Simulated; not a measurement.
System: CoGe.

Input file:

```
crystal:
  lattice:
    - [5.7594729725, -1.8566767019, -0.0060224126]
    - [5.7594729725, 1.8566767019, -0.0060224126]
    - [-0.801336919, 0.0, 4.7974275931]
  atoms:
    - { symbol: Co, position: [0.0, 0.0, 0.0] }
    - { symbol: Co, position: [0.0, 0.0, 0.5] }
    - { symbol: Co, position: [0.8027816944, 0.8027816944, 0.6729854782] }
    - { symbol: Co, position: [0.1972183056, 0.1972183056, 0.3270145218] }
    - { symbol: Ge, position: [0.8166319772, 0.8166319772, 0.1810615452] }
    - { symbol: Ge, position: [0.1833680228, 0.1833680228, 0.8189384548] }
    - { symbol: Ge, position: [0.5695692593, 0.5695692593, 0.2814340422] }
    - { symbol: Ge, position: [0.4304307407, 0.4304307407, 0.7185659578] }
basis:
  ecutwfc: 420
kpoints:
  mp_grid: { grid: [10, 10, 8] }
  band_path:
    path:
      - [[0.0, 0.0, 0.0], [-0.27671468, 0.27671468, 0.0]]
      - [[-0.72328532, -0.27671468, 0.0], [-0.5, -0.5, 0.0], [0.0, 0.0, 0.0], [-0.5, -0.5, 0.5], [-0.73377398, -0.26622602, 0.5]]
      - [[-0.26622602, 0.26622602, 0.5], [0.0, 0.0, 0.5], [0.0, 0.0, 0.0]]
      - [[-0.5, 0.0, 0.5], [0.0, 0.0, 0.0], [-0.5, 0.0, 0.0]]
    npoints: 14
hamiltonian:
  xc: pbesol
scf:
  occupations: { method: gaussian, width: 0.1 }
  n_extra_bands: 20
output:
  forces: true
  stress: true
  eigenvalues: true
  populations: true
  dos: { projected: true, de: 0.02, nscf_kmesh: { grid: [15, 15, 12] } }
  bader: true
  write_density: true
  write_potential: true
  elf: true
  volumetric_format: npy
```

Launched as:

```sh
dft run input.yaml --threads 2 --pin off --max-ram 5120MiB --backend cpu --events-out ev --progress --plain --runs-dir out
```

Below, planes, directions and counts refer to the conventional cell (a = 11.52 Å, b = 3.71 Å, c = 4.86 Å, α = 90.00°, β = 99.54°, γ = 90.00°).

Space group C2/m; a cell that goes back to a database of computed crystals (as listed there, or changed since), not necessarily the ambient phase; computed without spin polarisation.

The calculation used DFT PBEsol, scalar-relativistic, plane waves, PAW.

Predict the valence pseudo-density and electron localisation function between the atoms.

Co–Co (2.43 Å): ρ is about 0.41 e/Å³ halfway; the ELF is about 0.30 at the midpoint.
Co–Ge (2.42 Å): the density is about 0.43 e/Å³ at the midpoint; the ELF is about 0.40 at the midpoint.
Co–Ge (2.42 Å): ρ is about 0.41 e/Å³ halfway; the ELF is about 0.35 at the midpoint.
Co–Co (2.55 Å): the density is about 0.34 e/Å³ at the midpoint; the ELF is about 0.30 at the midpoint.
Bader's partition of the density gives Co −0.21 and Ge +0.21 e.

Does the calculation make it a metal, or give it a gap?

It is metallic or semimetallic at this level of theory: no gap opens.

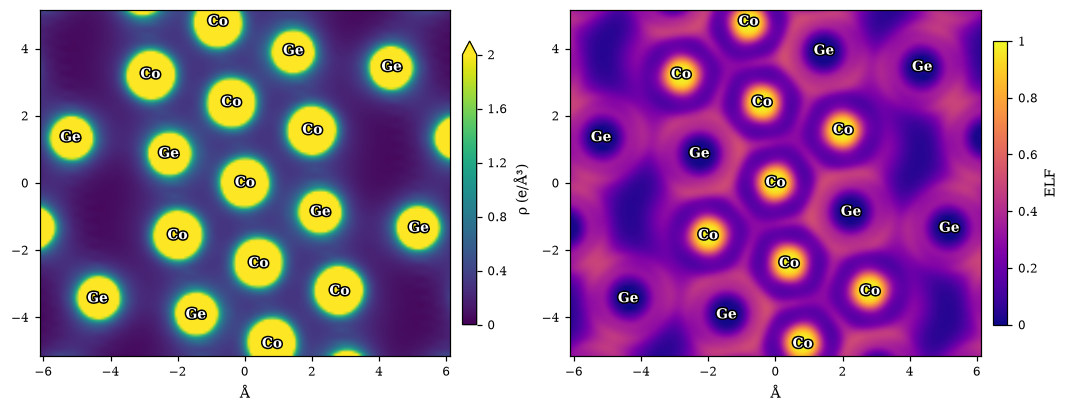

Computed valence pseudo-density and electron localisation function on the (010) plane of the conventional cell, in this order. 

The density is the valence pseudo-density of a PAW calculation; it isn't the true density close to the nuclei.

A run of the PBEsol single point behind this (8 atoms in its input) needed 2.4 min of wall time on 2 threads of Intel Xeon 6975P-C (Granite Rapids), with a peak memory of 3.1 GiB. The host was shared, so the time is rough. The program was a development build.
